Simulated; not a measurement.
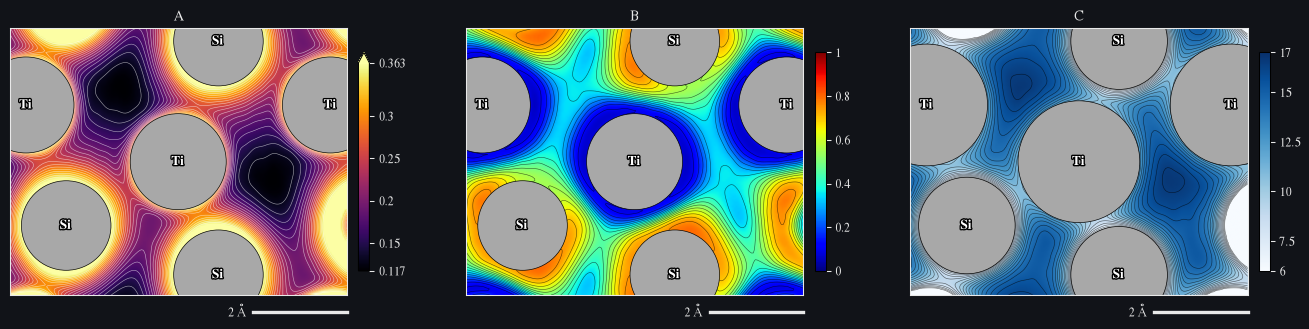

TiSi: 3 fields on the (010) plane of the conventional cell, with unlabelled colour scales. Grey discs cover the atomic cores.

Space group Pnma; a cell that goes back to a database of computed crystals (as listed there, or changed since), not necessarily the ambient phase; started from the database_62 prototype, which need not be the ambient phase; computed without spin polarisation.

These are results of DFT r2SCAN, scalar-relativistic, plane waves, PAW, not measurements.

Question: Which field does each panel show? The fields are: electron localisation function, electrostatic potential energy of an electron and valence pseudo-density.

Answer: Panel A: valence pseudo-density. Panel B: electron localisation function. Panel C: electrostatic potential energy of an electron (low next to the atoms, rising into the space between them). From the grid: Ti–Si (2.56 Å): ρ at the midpoint is about 0.31 e/Å³; the ELF peaks at about 0.75 in the valence shell of Si, 0.9 Å from its nucleus, and is about 0.35 at the midpoint. Ti–Si (2.71 Å): ρ is about 0.27 e/Å³ halfway; the ELF peaks at about 0.65 in the valence shell of Si, 1.0 Å from its nucleus, and is about 0.35 at the midpoint.

A run of the r2SCAN cell relaxation behind this (8 atoms in its input) needed 3.8 min on one thread of Intel Xeon Platinum 8488C (Sapphire Rapids), with a peak memory of 1 GiB. Command: `dft run input.yaml --threads 1 --pin off --max-ram 3072MiB --backend cpu --events-out ev --progress --plain --runs-dir out`. The host was shared, and the program was a development build.
